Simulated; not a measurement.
Ti12N12Cl (slab)

```yaml
crystal:
  lattice:
    - [5.94765, 0.00000, 0.00000]
    - [0.00000, 5.94765, 0.00000]
    - [0.00000, 0.00000, 22.20562]
  atoms:
    - { symbol: Ti, position: [0.25000, 0.25000, 0.36027] }
    - { symbol: Ti, position: [0.25000, 0.75000, 0.36027] }
    - { symbol: Ti, position: [0.75000, 0.25000, 0.36027] }
    - { symbol: Ti, position: [0.75000, 0.75000, 0.36027] }
    - { symbol: N, position: [0.50000, 0.50000, 0.36027] }
    - { symbol: N, position: [0.50000, 0.00000, 0.36027] }
    - { symbol: N, position: [0.00000, 0.50000, 0.36027] }
    - { symbol: N, position: [0.00000, 0.00000, 0.36027] }
    - { symbol: Ti, position: [0.50000, 0.49497, 0.45280] }
    - { symbol: Ti, position: [0.50000, 0.00503, 0.45280] }
    - { symbol: Ti, position: [0.00000, 0.49279, 0.45372] }
    - { symbol: Ti, position: [0.00000, 0.00721, 0.45372] }
    - { symbol: N, position: [0.75128, 0.75000, 0.45197] }
    - { symbol: N, position: [0.75040, 0.25000, 0.45363] }
    - { symbol: N, position: [0.24872, 0.75000, 0.45197] }
    - { symbol: N, position: [0.24960, 0.25000, 0.45363] }
    - { symbol: Ti, position: [0.75127, 0.75000, 0.54220] }
    - { symbol: Ti, position: [0.74318, 0.25000, 0.54905] }
    - { symbol: Ti, position: [0.24873, 0.75000, 0.54220] }
    - { symbol: Ti, position: [0.25682, 0.25000, 0.54905] }
    - { symbol: N, position: [0.00000, 0.99960, 0.55109] }
    - { symbol: N, position: [0.00000, 0.50040, 0.55109] }
    - { symbol: N, position: [0.50000, 0.99048, 0.54474] }
    - { symbol: N, position: [0.50000, 0.50952, 0.54474] }
    - { symbol: Cl, position: [0.50000, 0.25000, 0.64992] }
```

Relaxed with some atoms held in place (force components of up to 1.7 eV/Å remain on those); the program warned that a starting moment wasn't kept; spin-polarised, but the moments vanished.

Method: DFT PBE+D3(BJ), scalar-relativistic, plane waves, PAW.

The density is the valence pseudo-density of a PAW calculation; it isn't the true density close to the nuclei.

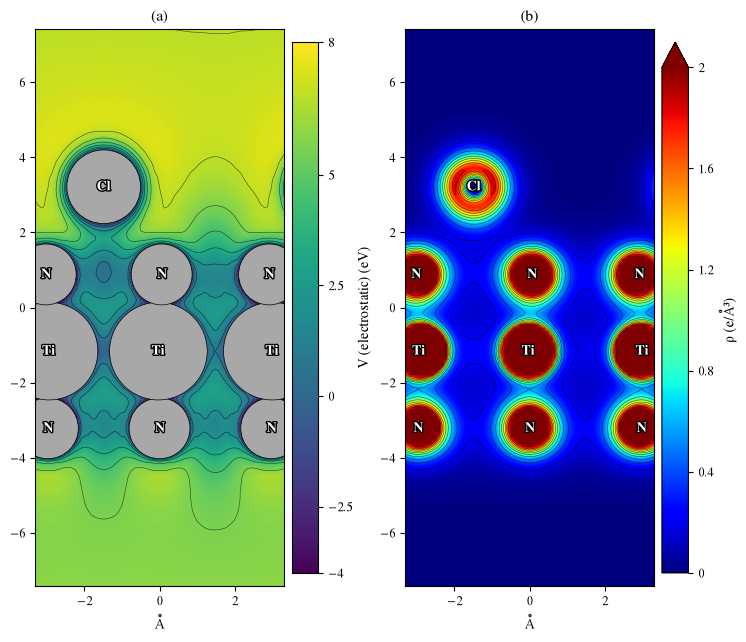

Figure 1. (a) electrostatic potential energy of an electron; (b) valence charge density (pseudo) on the (100) plane of the calculation cell, a cut from vacuum to vacuum. Grey discs cover the atomic cores in the potential map.

Read the bonding off the picture.

Answer.
- The plane passes through N, Ti and Cl nuclei.
- Ti–Ti (2.91 Å): ρ at the midpoint is about 0.22 e/Å³.
- Ti–N (2.05 Å): ρ is about 0.59 e/Å³ halfway.
- The density dies away to nearly zero in the vacuum.

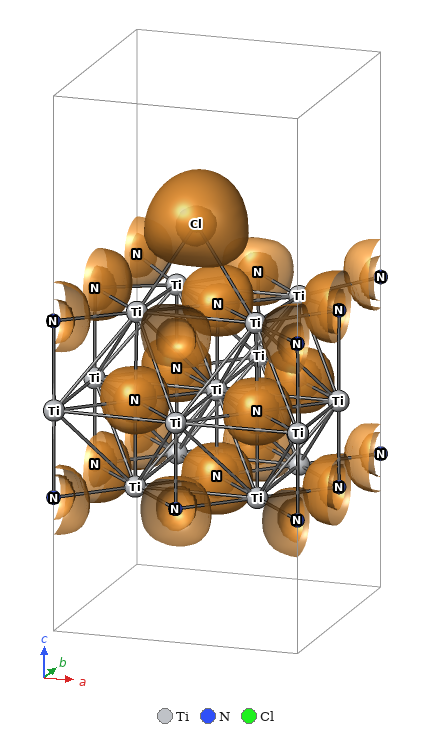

Figure 2. Isosurface of the electron localisation function at 0.75 (orange), seen slightly off an axis. Only the valence region is drawn (cores and ρ < 0.01 e/Å³ removed). Sticks mark near contacts.

Describe the localisation domains.

Answer. The surface consists of one region wrapped around Cl (its valence shell) and twelve regions wrapped around N (the valence shell of each), counted in one cell of 25 atoms. Counts are for one cell; the picture repeats the cell along the surface. Profiles from the grid: Ti–N (2.00 Å): the ELF peaks at about 0.80 in the valence shell of N, 0.6 Å from its nucleus, and is about 0.25 at the midpoint (no localised pair shows between them). Ti–Cl (2.67 Å): the ELF peaks at about 0.85 in the valence shell of Cl, 0.8 Å from its nucleus, and is about 0.40 at the midpoint.

Does the calculation give a band gap?

Answer. It has no gap at the Fermi level at this level of theory.

Cost: the PBE+D3(BJ) relaxation behind this (25 atoms in its input) took 3 min (wall time) on 8 threads of Arm Neoverse V1, with a peak memory of 3.4 GiB. Command: `dft run input.yaml --threads 8 --pin off --max-ram 20480MiB --backend cpu --events-out ev --progress --plain --runs-dir out`. The host was shared, so the time is rough. The program was a development build.
